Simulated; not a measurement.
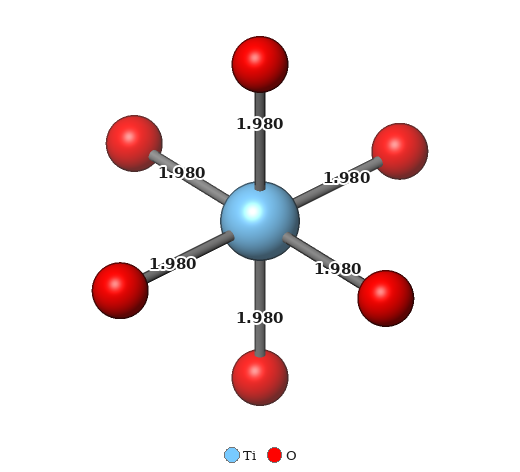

The surroundings of site Ti1 (at 0.500, 0.500, 0.500) in BaTiO3 in space group Pm-3m, with bond lengths in Å.

Source of the atomic positions: coordinates from a relaxation (final pressure about 5 GPa) with DFT, PAW plane waves, r2scan.

```xyz
5
Lattice="3.9594 0.0000 0.0000 0.0000 3.9594 0.0000 0.0000 0.0000 3.9594" Properties=species:S:1:pos:R:3 pbc="T T T"
Ba    0.0000    0.0000    0.0000
Ti    1.9797    1.9797    1.9797
O     1.9797    1.9797    0.0000
O     1.9797    0.0000    1.9797
O     0.0000    1.9797    1.9797
```

Bond valence s = exp((R0 − d)/b), R0 fitted to published crystal structures with b = 0.37 Å; R0 in Å: Ti4+–O 1.801.

Calculate the bond-valence sum of Ti1 from the bonds drawn.

6 × 0.616 = 3.70 v.u., against a formal valence of 4: underbonded (bonds long for this ion) by 0.30.

Further R0 (Å): Ba2+–O 2.279.

And over the whole structure?

```
site              x, y, z  formal valence  bond-valence sum  difference
 Ba1  0.000, 0.000, 0.000              +2              2.96        0.96
 Ti1  0.500, 0.500, 0.500              +4              3.72       -0.28
  O1  0.500, 0.500, 0.000              −2              2.23        0.23
```

These sums include all anions within 5 Å. The global instability index (root mean square of the differences over all atoms) is 0.48 v.u.: above 0.2, which by the usual rule of thumb marks a strained structure, or a parameter that doesn't suit the bond.

The run behind this (10 atoms in its input) took 1.7 min on 2 threads of Arm Neoverse V1, with a peak memory of 0.81 GiB. Command: `dft run input.yaml --threads 2 --pin off --max-ram 4096MiB --backend cpu --events-out ev --progress --plain --runs-dir out`. The host was shared, so the time is rough. The program was a development build.
